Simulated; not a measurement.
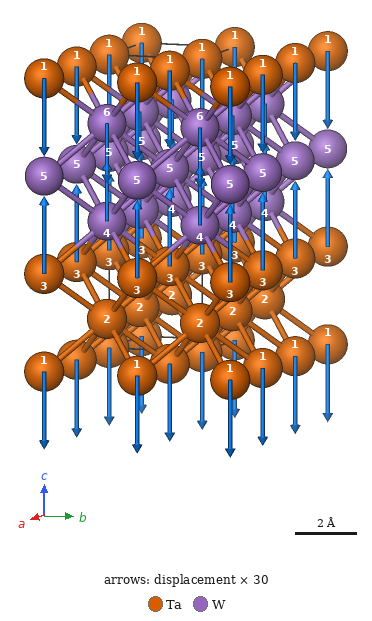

This is a relaxation of a crystal of TaW (set up in P4/mmm). The starting structure is drawn; blue arrows show the displacements (the part carried along by the change of the cell is left out), 30 times their true length.

A ball-and-stick model of the cell of the calculation, repeated 3 × 2 × 1 with one cell outlined, seen slightly off an axis.

Case: superlattice of 3 and 3 planes along [0 0 1].

The calculation used DFT PBE, scalar-relativistic, plane waves, PAW. Set-up: plane-wave cutoff 420 eV; k-point mesh 12 × 12 × 4; occupations gaussian; smearing width 0.1 eV; no spin polarisation; cell and atoms relaxed; force threshold 0.01 eV/Å; at most 45 steps.

> What did the optimiser do to the structure, and how much energy did it gain?

The largest moves relative to the cell, 0.086 Å, are those of Ta1 and Ta3. Ta3 goes along +c. Largest moves by element: Ta 0.086 Å, W 0.067 Å. The volume changes by −0.5 %, with a = b 3.251 → 3.228 Å (−0.7 %), c 9.754 → 9.844 Å (+0.9 %). Some distances before and after: Ta1–Ta3 3.251 → 3.454 Å, W4–W6 3.251 → 3.147 Å, Ta2–W4 3.251 → 3.348 Å, Ta1–W5 3.251 → 3.195 Å. The space group stays P4/mmm (No. 123). Over 4 accepted moves (6 points after the start) the energy falls by 24.6 meV per atom. Largest force component: 1 eV/Å at the start, 0.0034 eV/Å at the end. Pressure: −1.98 GPa at the start and 0.02 GPa at the end. The line search rejected the trial step at point 1 of the run, counted from 0. The SCF was repeated once at an unchanged geometry on a basis and grid sized afresh for the cell, which shifted the energy by less than 0.05 meV per atom at most. Cost: 85 s on 2 threads of Intel(R) Xeon(R) Platinum 8488C (Sapphire Rapids) (shared host), peak memory 0.69 GiB.
